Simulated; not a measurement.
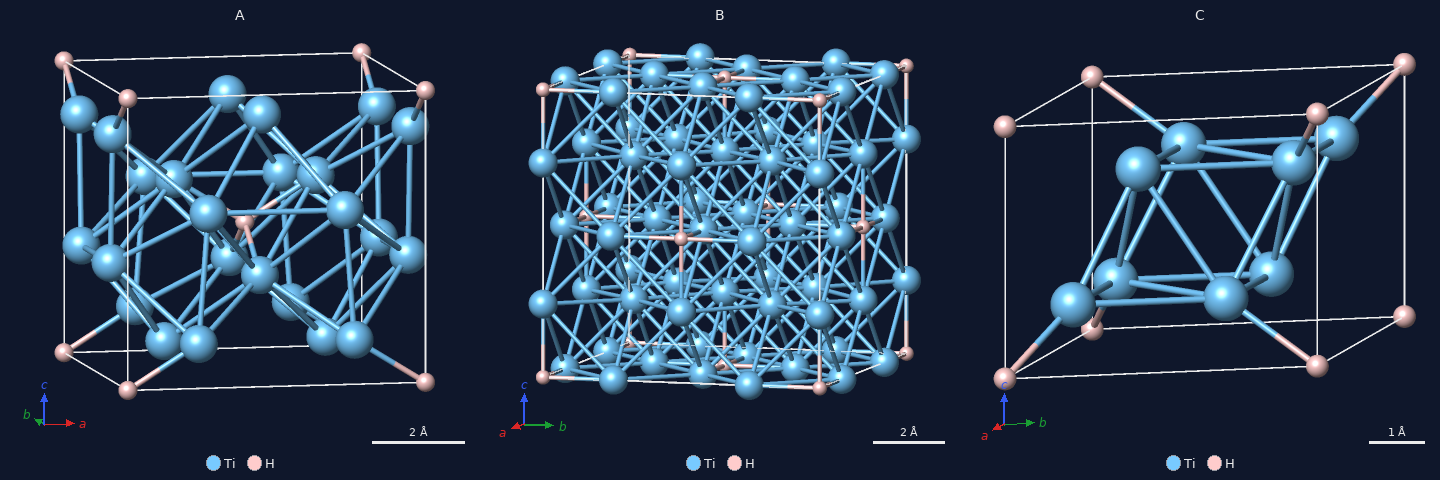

Three structures of Ti$_{8}$H, each relaxed to rest (conventional cells in solid outline, small ones repeated, each panel with its own scale). Method: DFT PBE, scalar-relativistic, plane waves, PAW, without spin polarisation.

### Give the type and space group of each panel.

A: 18 atoms a cell on a body-centred tetragonal lattice, I-4m2; B: 36 atoms a cell on a face-centred cubic lattice, Fm-3m; C: 9 atoms a cell on a primitive hexagonal lattice, P-3m1.

### Which of these is lowest in energy, and how far above it do the others lie?

C, then B (+23 meV/atom) and A (+32 meV/atom), energies at zero smearing.

### Collect the results in a table.

| panel | structure | E − E(lowest) (meV/atom) | volume (Å³/atom) | gap (eV) |
| --- | --- | --- | --- | --- |
| C | P-3m1 | 0 | 15.6 | metal |
| B | Fm-3m | 23 | 15.6 | metal |
| A | I-4m2 | 32 | 15.8 | metal |

Some of these may be structure types tried for this composition rather than known phases, and the most stable form need not be among them. Gaps are taken on the k-mesh, the band path or extra points of each run.

Run times: 3 timed runs behind this (PBE cell relaxation; inputs of 9 atoms) took 17 to 95 s of wall time each, on 2 threads of various AMD EPYC and Arm Neoverse processors. The hosts were shared, so the times are rough. The program was a development build.
